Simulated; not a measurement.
ZrO2: single-point calculation

- system: ZrO2 (P2₁/c, 12 atoms in the cell)
- method: DFT PBE, scalar-relativistic, plane waves, PAW, no spin polarisation

The structure derives from a Materials Project entry. Figures and captions count atoms from 1; the log counts them from 0 in places.

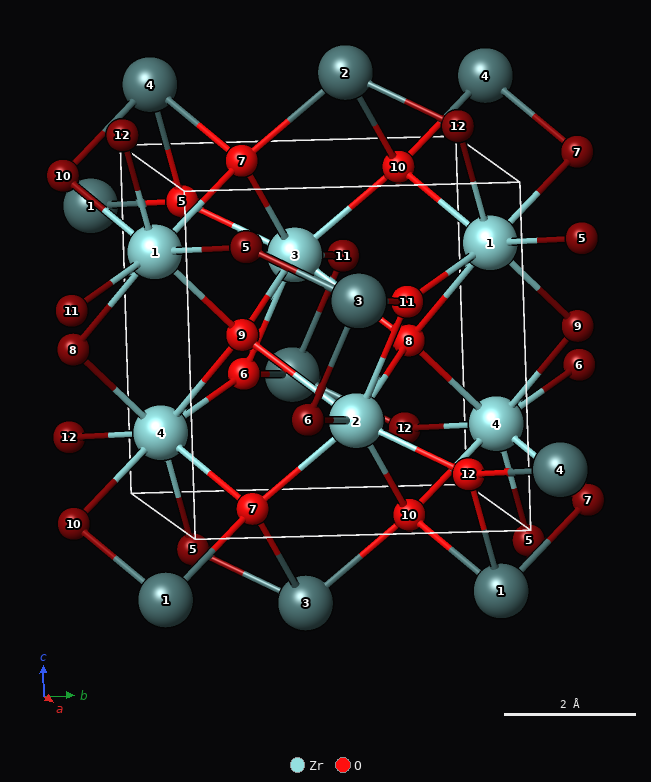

*The structure (ball-and-stick view of the cell of the calculation, seen slightly off an axis; neighbours outside the cell are drawn fainter; atoms are numbered from 1 in the order of the input).*

## Input file
```yaml
crystal:
  lattice:
    - [5.1539878368, 0.0, 0.0]
    - [0.0, 5.22810872, 0.0]
    - [-0.8738660202, 0.0, 5.2575678148]
  atoms:
    - { symbol: Zr, position: [0.72369083, 0.95785343, 0.79040241] }
    - { symbol: Zr, position: [0.72369083, 0.54214657, 0.29040241] }
    - { symbol: Zr, position: [0.27630917, 0.45785343, 0.70959759] }
    - { symbol: Zr, position: [0.27630917, 0.04214657, 0.20959759] }
    - { symbol: O, position: [0.0692086, 0.16628806, 0.84382813] }
    - { symbol: O, position: [0.0692086, 0.33371194, 0.34382813] }
    - { symbol: O, position: [0.55069697, 0.25742044, 0.02139567] }
    - { symbol: O, position: [0.44930303, 0.75742044, 0.47860433] }
    - { symbol: O, position: [0.55069697, 0.24257956, 0.52139567] }
    - { symbol: O, position: [0.44930303, 0.74257956, 0.97860433] }
    - { symbol: O, position: [0.9307914, 0.66628806, 0.65617187] }
    - { symbol: O, position: [0.9307914, 0.83371194, 0.15617187] }
basis:
  ecutwfc: 420
kpoints:
  mp_grid: { grid: [4, 4, 4] }
hamiltonian:
  xc: pbe
scf:
  occupations: { method: gaussian, width: 0.1 }
output:
  forces: true
  stress: true
  eigenvalues: true
```

Hardware: 8 threads of Arm Neoverse V2, 24 GiB of memory available, shared host.

Launch command:
```bash
dft run input.yaml --threads 8 --pin off --max-ram 16384MiB --backend cpu --events-out ev --progress --plain --runs-dir out
```

## What the program printed
```
Engine: dft, aarch64-unknown-linux-gnu
Pseudopotentials: kind: paw
Pseudopotential: Zr, paw, valence charge 12, recommended cutoff 420 eV (normal), Zr.paw
Pseudopotential: O, paw, valence charge 6, recommended cutoff 420 eV (normal), O.paw
Functional definition: PBE
  parameter kappa = 0.804
  parameter beta = 0.06672455060314922
  exchange = pbe_x(kappa = kappa, mu = beta*pi^2/3)
  correlation = pbe_c(beta = beta)
Crystal: 12 atoms, lattice volume = 141.668 Å³
Basis set: ecut = 420 eV, 2769 PW (Γ), exchange–correlation on 72×72×72 points (8 copies of the dense FFT grid, shifted against one another)
Bands: 60, of which v1, the nominal top of the filled ones, is band 48 counted from 1 (47 counted from 0)
Symmetry: 4 space group operations
Space group: P21/c (ITA 14), of the structure as read, at distance tolerance 5.2e-5 Å
k-points: 30 of 64
Non-local potential: Zr, projectors of the file, l = 0: 3, l = 1: 2, l = 2: 2, l = 3: 2
Non-local potential: O, projectors of the file, l = 0: 2, l = 1: 2, l = 2: 1
PAW form: soft (Blöchl's): semilocal exchange-correlation on the pseudo side does not see the compensation charge
PAW one-centre angular grid: Zr, 590 points (default); XC on 64 Gauss nodes
PAW one-centre angular grid: O, 110 points (default); XC on 64 Gauss nodes
Initial density: superposition of atomic densities (neutral atoms: chi_scale 0, normalization atom), corrected by the library's trained network
Initial wavefunctions: pseudopotential atomic-orbital guess
Functional: x = pbe(κ = 0.804, μ = 0.2195149727645171), c = pbe(β = 0.06672455060314922)
SCF iter   1: F=—  HF=-21296.107205 eV  |F-HF|=—  |Δ(HF+E_count)|=         —  Δρ=3.47e-3  dr2=5.65e-3  ethr=1.77e-3  ⟨swp⟩=4.8  Hψ=6834  notcnv=0
preconditioner: auto → Resta (q_TF=auto, 2.557 Å⁻¹)  ε∞=4.1  [insulator: Δε(μ)=3.654 eV  Ē_g=16.681 eV  σ=0.100 eV  W_gap=1.00  n_scr=34 (ndim 8)  ℏωp=29.3 eV  f_vac=0.028  D(μ)=0.00/eV (n_scr^D=0)  ε∞_Penn≈4.1]
SCF iter   2: F=—  HF=-21296.107791 eV  |F-HF|=—  |Δ(HF+E_count)|=   5.85e-4  Δρ=1.80e-3  dr2=1.14e-3  ethr=5.89e-6  ⟨swp⟩=2.0  Hψ=3504  notcnv=0
SCF iter   3: F=—  HF=-21296.108747 eV  |F-HF|=—  |Δ(HF+E_count)|=   9.57e-4  Δρ=7.40e-4  dr2=3.10e-4  ethr=1.19e-6  ⟨swp⟩=2.0  Hψ=2511  notcnv=0
automatic band count: iteration 3 solves 57 bands in place of 60: the levels show a gap, and the empty bands left out lie too high to hold charge; the band table lists the bands solved (type scf.n_extra_bands for more)
SCF iter   4: F=—  HF=-21296.108997 eV  |F-HF|=—  |Δ(HF+E_count)|=   2.50e-4  Δρ=9.10e-5  dr2=6.62e-6  ethr=3.23e-7  ⟨swp⟩=2.0  Hψ=2570  notcnv=0
SCF iter   5: F=—  HF=-21296.108950 eV  |F-HF|=—  |Δ(HF+E_count)|=   4.66e-5  Δρ=4.81e-5  dr2=2.59e-6  ethr=6.90e-9  ⟨swp⟩=2.0  Hψ=2936  notcnv=0
SCF iter   6: F=—  HF=-21296.108950 eV  |F-HF|=—  |Δ(HF+E_count)|=   7.63e-8  Δρ=1.60e-5  dr2=3.46e-7  ethr=2.69e-9  ⟨swp⟩=2.0  Hψ=2460  notcnv=0
SCF iter   7: F=-21296.108950 eV  HF=-21296.108950 eV  |F-HF|=2.49e-8  |Δ(HF+E_count)|=   1.08e-7  Δρ=4.22e-6  dr2=2.65e-8  ethr=1.04e-10  ⟨swp⟩=8.8  Hψ=6339  notcnv=0
SCF 1 converged in 7 iterations: F = -21296.108950 eV  dr2 = 2.65e-8
  greatest PAW one-centre occupation: 0.995 electrons in one spin orbital (limit 2), on the Zr atom at site 3 (counted from 0), in its partial waves of l = 0
```

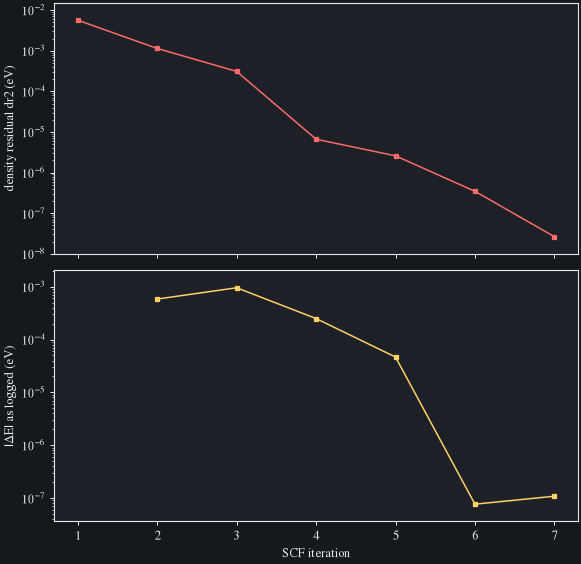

*Convergence of the self-consistent field: density residual dr2 and size of the energy change against the SCF iteration.*

The residual falls at every step.

```
SCF converged after 7 iterations
Free energy (F): -21296.108950 eV
Harris-Foulkes:  -21296.108950 eV  (|F-HF|=2.49e-8)
Internal energy: -21296.108950 eV  (E = F + TS)
E sigma→0 (E₀):  -21296.108950 eV
Fermi energy:    12.231441 eV
--- Per-component energies (eV) ---
  E_band       = -372.181691
  E_kinetic    = 2749.477590
  E_local      = -5101.550519  (includes V_loc(G=0)·N_el)
  E_nonlocal   = 685.667592
  E_hartree    = 1712.183206
  E_xc         = -1246.877746
  E_vxc        = -1529.873660  (∫ρ·V_xc dr)
  E_paw        = -13075.778204  (= ΣΔE_a)
  E_vpaw       = -600.294711  (= ΣTr[D̂ρ^β])
  E_aug_tail   = 0.019913  (compensation charges beyond the density's cutoff)
  E_ewald      = -7019.250783
  E_smearing   = -0.000000  (= −TS)
  E_closure    = -0.000000  (closes the sum)
  Σ components = -21296.108950   (vs F -21296.108950, Δ=0.00e0)
--- Forces (eV/Å), atoms counted from 1 ---
  atom   1  Zr    -0.03314234    -0.02648267    -0.02239693
  atom   2  Zr    -0.03314234     0.02648267    -0.02239693
  atom   3  Zr     0.03314234    -0.02648267     0.02239693
  atom   4  Zr     0.03314234     0.02648267     0.02239693
  atom   5  O     -0.01913837     0.00723712    -0.03064265
  atom   6  O     -0.01913837    -0.00723712    -0.03064265
  atom   7  O      0.02826272     0.00508529     0.01179032
  atom   8  O     -0.02826272     0.00508529    -0.01179032
  atom   9  O      0.02826272    -0.00508529     0.01179032
  atom  10  O     -0.02826272    -0.00508529    -0.01179032
  atom  11  O      0.01913837     0.00723712     0.03064265
  atom  12  O      0.01913837    -0.00723712     0.03064265
  max |Σ_I F_I| component: 3.47e-18 eV/Å
--- Stress (GPa, compression-positive) ---
        3.433799       0.000000       0.019208
        0.000000       3.391703      -0.000000
        0.019207      -0.000000       3.340279
  P = ⅓ Tr σ = 3.3886 GPa (33.886 kbar)
--- Band table (eV; the first three rows and the last of 30) ---
  k-point 0: bands = ["-37.1296", "-37.0689", "-37.0616", "-37.0604", "-15.7599", "-15.6987", "-15.6959", "-15.3682", "-15.2769", "-15.2253", "-15.1653", "-15.1333", "-15.0943", "-15.0701", "-15.0235", "-14.9467", "-7.1618", "-6.1898", "-6.0098", "-5.9349", "-5.4135", "-5.3274", "-5.1187", "-5.0070", "5.4414", "5.4472", "5.9126", "6.0500", "6.0569", "6.4090", "7.1962", "7.3491", "7.6266", "7.8065", "7.8983", "7.9542", "8.5503", "8.6160", "8.6371", "8.6640", "8.8275", "9.2674", "9.3127", "9.5948", "9.7974", "9.9069", "10.2185", "10.4062", "14.4336", "14.7779", "15.0746", "15.3408", "15.3883", "15.8091", "15.9515", "16.2173", "16.2551"]
  k-point 1: bands = ["-37.1204", "-37.0766", "-37.0618", "-37.0617", "-15.7054", "-15.6461", "-15.6082", "-15.4245", "-15.3649", "-15.1799", "-15.1761", "-15.1549", "-15.1020", "-15.0650", "-15.0362", "-15.0333", "-6.9240", "-6.1228", "-5.9967", "-5.9267", "-5.4787", "-5.4040", "-5.2422", "-5.0734", "5.5897", "5.7307", "6.0284", "6.1843", "6.4276", "6.6300", "7.0158", "7.2794", "7.3234", "7.7541", "7.8856", "8.0399", "8.1870", "8.4133", "8.5143", "8.7228", "8.9276", "9.0330", "9.2241", "9.4831", "9.7755", "9.8490", "10.0548", "10.1818", "14.5052", "14.8020", "14.8333", "15.2130", "15.7302", "15.8123", "16.1883", "16.2100", "16.4305"]
  k-point 2: bands = ["-37.0982", "-37.0982", "-37.0620", "-37.0620", "-15.5637", "-15.5637", "-15.5285", "-15.5285", "-15.3665", "-15.3665", "-15.1328", "-15.1328", "-15.1191", "-15.1191", "-15.0567", "-15.0567", "-6.3684", "-6.3684", "-5.9959", "-5.9959", "-5.4434", "-5.4434", "-5.2794", "-5.2794", "5.9421", "5.9421", "6.3733", "6.3733", "6.7239", "6.7239", "7.0305", "7.0305", "7.4055", "7.4055", "7.7064", "7.7064", "8.0845", "8.0845", "8.5884", "8.5884", "8.9113", "8.9113", "9.4099", "9.4099", "9.6695", "9.6695", "9.9584", "9.9584", "14.6609", "14.6609", "14.9326", "14.9326", "15.8642", "15.8642", "16.3325", "16.3325", "16.4796"]
  k-point 29: bands = ["-37.0884", "-37.0884", "-37.0717", "-37.0717", "-15.7231", "-15.7231", "-15.6691", "-15.6691", "-15.1672", "-15.1672", "-15.0961", "-15.0961", "-15.0812", "-15.0812", "-15.0078", "-15.0078", "-6.4760", "-6.4760", "-6.2226", "-6.2226", "-5.2423", "-5.2423", "-5.1304", "-5.1304", "6.1666", "6.1666", "6.4584", "6.4584", "6.6451", "6.6451", "7.0244", "7.0244", "7.7232", "7.7232", "7.8053", "7.8053", "8.2135", "8.2135", "8.3292", "8.3292", "8.9433", "8.9433", "9.2189", "9.2189", "9.4047", "9.4047", "9.7366", "9.7366", "14.5202", "14.5202", "15.0465", "15.0465", "15.4156", "15.4156", "15.7611", "15.7611", "16.5843"]
```

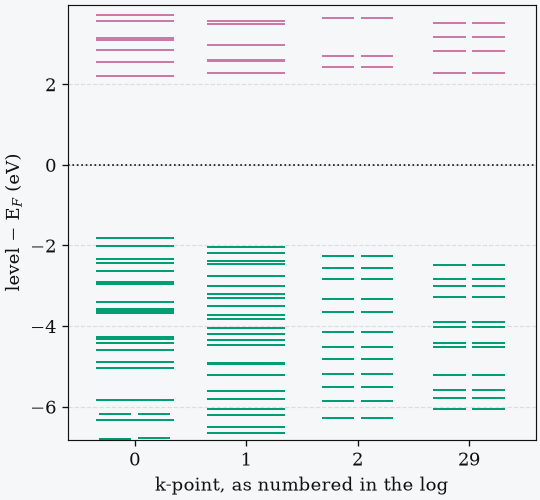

*Kohn–Sham levels near the Fermi level (dotted) at the few k-points that the log prints; levels within 0.02 eV of each other stand side by side.*

Among these points the highest filled and lowest empty levels are 4.03 eV apart; the gap on the full mesh, 3.65 eV, has an edge at a point that isn't printed.

## Summary

| quantity | value |
| --- | --- |
| outcome | converged |
| space group (tolerance 0.01 Å) | P2₁/c (14) |
| electrons treated | 96 |
| free energy | −21296.1090 eV |
| Fermi energy | 12.231 eV |
| gap on the k-point mesh | 3.65 eV |
| pressure | 3.39 GPa |
| largest force (length of the vector) | 0.048 eV/Å |
| wall time | 2.4 s (CPU time 14 s) |
| peak memory | 0.77 GiB |
